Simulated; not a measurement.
A series of calculations on HfO2

Part 1: Relaxation

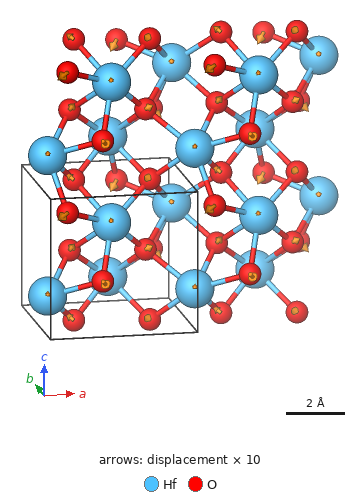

A relaxation of a crystal of HfO₂ (set up in Pca2_1). The starting structure is drawn; orange arrows show the displacements (the part carried along by the change of the cell is left out), 10 times their true length.

Style: ball-and-stick. Shown: the cell of the calculation, repeated 2 × 1 × 2 with one cell outlined, slightly off an axis.

Case: volume × 0.94, shape and atoms relaxed.

All numbers below come from DFT PBE, scalar-relativistic, plane waves, PAW. (plane-wave cutoff 420 eV; k-point mesh 4 × 6 × 6; occupations gaussian; smearing width 0.02 eV; no spin polarisation; cell relaxed at fixed volume; force threshold 0.01 eV/Å; at most 30 steps)

Which element moves most?

Oxygen: up to 0.056 Å, against 0.018 Å for hafnium.

What did the optimiser do to the structure, and how much energy did it gain?

Over 4 accepted moves (5 points after the start) the energy falls by 1.4 meV per atom. Largest force component: 0.094 eV/Å at the start, 0.0023 eV/Å at the end. The pressure goes from 15.55 to 14.19 GPa. The SCF was repeated once at an unchanged geometry on a basis and grid sized afresh for the cell, which shifted the energy by less than 0.05 meV per atom at most. The largest moves relative to the cell, 0.056 Å, are those of O atoms. Largest moves by element: O 0.056 Å, Hf 0.018 Å. The drawn cell changes at constant volume: a 5.182 → 5.190 Å (+0.1 %), b 4.972 → 4.974 Å (+0.1 %), c 4.994 → 4.984 Å (−0.2 %). Near-neighbour distances that change, for instance: Hf–O 2.196 → 2.170 Å, Hf–O 2.125 → 2.147 Å, Hf–Hf 3.419 → 3.408 Å, Hf–O 2.011 → 2.017 Å. The space group stays Pca2_1 (No. 29).

Part 2: Relaxation

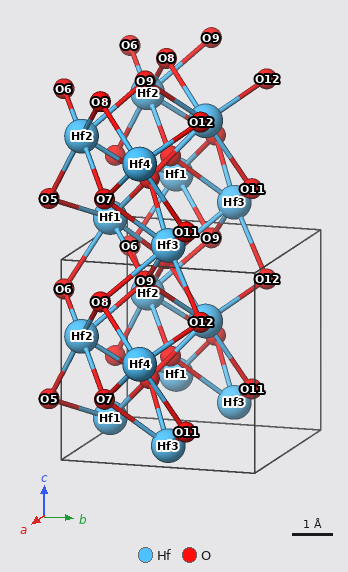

A crystal of HfO2 (set up in Pca2_1), before the relaxation. Style: ball-and-stick. Shown: the cell of the calculation, repeated 2 × 1 × 2 with one cell outlined, slightly off an axis.

Case: volume × 1.06, shape and atoms relaxed.

Computed with an electronic-structure code, DFT PBE, scalar-relativistic, plane waves, PAW.

Input
```yaml
crystal:
  lattice:
    - [5.4179944601, 0.0, 0.0]
    - [0.0, 5.1544267472, 0.0]
    - [0.0, 0.0, 5.1957601476]
  atoms:
    - { symbol: Hf, position: [0.0332828274, 0.2643984624, 0.2357496727] }
    - { symbol: Hf, position: [0.4667171726, 0.2643984624, 0.7357496727] }
    - { symbol: Hf, position: [0.5332828274, 0.7356015376, 0.2357496727] }
    - { symbol: Hf, position: [0.9667171726, 0.7356015376, 0.7357496727] }
    - { symbol: O, position: [0.3622044394, 0.0610286242, 0.3878999095] }
    - { symbol: O, position: [0.1377955606, 0.0610286242, 0.8878999095] }
    - { symbol: O, position: [0.7193074668, 0.4692813227, 0.4893504178] }
    - { symbol: O, position: [0.7806925332, 0.4692813227, 0.9893504178] }
    - { symbol: O, position: [0.2806925332, 0.5307186773, 0.9893504178] }
    - { symbol: O, position: [0.2193074668, 0.5307186773, 0.4893504178] }
    - { symbol: O, position: [0.8622044394, 0.9389713758, 0.3878999095] }
    - { symbol: O, position: [0.6377955606, 0.9389713758, 0.8878999095] }
basis:
  ecutwfc: 420
kpoints:
  mp_grid: { grid: [4, 6, 6] }
hamiltonian:
  xc: pbe
scf:
  occupations: { method: gaussian, width: 0.02 }
output:
  forces: true
  stress: true
  eigenvalues: true
relax:
  adjacent_minimum: "off"
  f_tol: 0.01
  max_steps: 30
  cell: { stress_tol: 0.1, fix: [volume] }
```

Launched with:
```bash
dft run input.yaml --threads 4 --pin off --max-ram 10240MiB --backend cpu --events-out ev --progress --plain --runs-dir out
```

### Predict the outcome.

The largest moves relative to the cell, 0.52 Å, are those of O7, O8, O9 and O10. O7 goes roughly along [−3 2 2]. By element the largest moves are O 0.52 Å, Hf 0.26 Å. The drawn cell changes at constant volume: a 5.418 → 5.685 Å (+4.9 %), b 5.154 → 4.921 Å (−4.5 %), c 5.196 → 5.187 Å (−0.2 %). Among the contacts that change: Hf1–O7 2.397 → 3.199 Å, Hf1–Hf2 3.502 → 3.332 Å, Hf1–O9 2.307 → 2.173 Å, Hf1–O8 2.151 → 2.030 Å. Near contacts open, among them: Hf1–O7 (2.40 → 3.20 Å), Hf2–O8 (2.40 → 3.20 Å), Hf3–O10 (2.40 → 3.20 Å), Hf4–O9 (2.40 → 3.20 Å). Among the angles between lasting bonds that change: O5–Hf3–O7 119.5° → 97.4°, O7–Hf3–O12 134.2° → 153.7°, Hf1–O8–Hf3 109.4° → 126.8°. The space group (tolerance 0.01 Å) goes from Pca2_1 (No. 29) to Pbcn (No. 60). Over 8 accepted moves (10 points after the start) the energy falls by 24.0 meV per atom. Largest force component: 0.1 eV/Å at the start, 0.0022 eV/Å at the end. The pressure goes from −10.72 to 6.62 GPa. The SCF was repeated twice at an unchanged geometry on a basis and grid sized afresh for the cell, which shifted the energy by 1.4 meV per atom at most.

The end point in the same view:

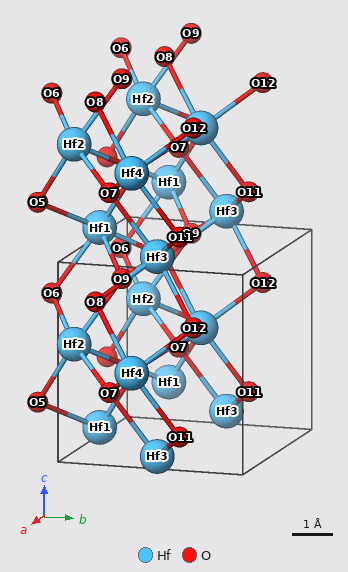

Part 3: A change

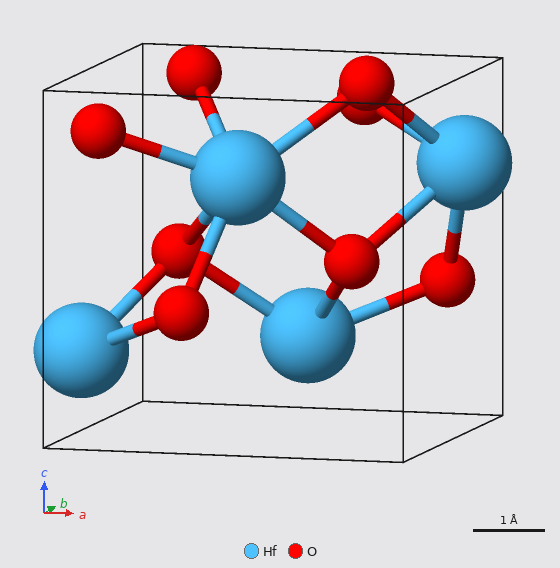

Reference structure: solid HfO$_{2}$ (set up in Pca2_1). A ball-and-stick model of the cell of the calculation, seen slightly off an axis.

These are results of an electronic-structure code, DFT PBE, scalar-relativistic, plane waves, PAW, not measurements. Set-up: plane-wave cutoff 420 eV; k-point mesh 4 × 6 × 6; occupations gaussian; smearing width 0.02 eV; no spin polarisation.

Change: The volume is changed by +6.0 %. The cell's shape and the atoms are relaxed at that volume.

The input:

The input is the one shown above.

### What is the effect?

It lowers the energy by 1.5 meV per atom. Pressure: 0.0 GPa before, 6.6 GPa after. Cell: a 5.294 → 5.685 Å (+7.4 %), b 5.069 → 4.921 Å (−2.9 %), c 5.101 → 5.187 Å (+1.7 %). Volume +6.0 %. The largest moves relative to the cell, 0.58 Å, are those of O7, O8, O9 and O10. O8 goes roughly along [3 2 1]. By element the largest moves are O 0.58 Å, Hf 0.28 Å. Some distances before and after: Hf–O 2.280 → 3.199 Å, Hf–O 2.131 → 2.030 Å, Hf–O 2.259 → 2.173 Å, Hf–O 2.153 → 2.073 to 2.173 Å. Contacts break: Hf1–O7 (2.28 → 3.20 Å), Hf2–O8 (2.28 → 3.20 Å), Hf3–O10 (2.28 → 3.20 Å). The space group (tolerance 0.01 Å) goes from Pca2_1 (No. 29) to Pbcn (No. 60).

The changed structure in the same view:

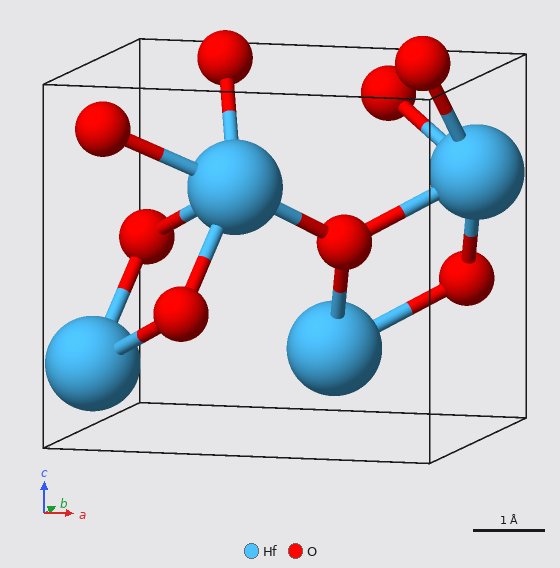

One of the runs behind this, the PBE single point (12 atoms in its input), took 81 s (wall time) on 4 threads of Intel Xeon at 2.7 GHz, with a peak memory of 1.5 GiB. The host was shared with other jobs. The program was a development build.
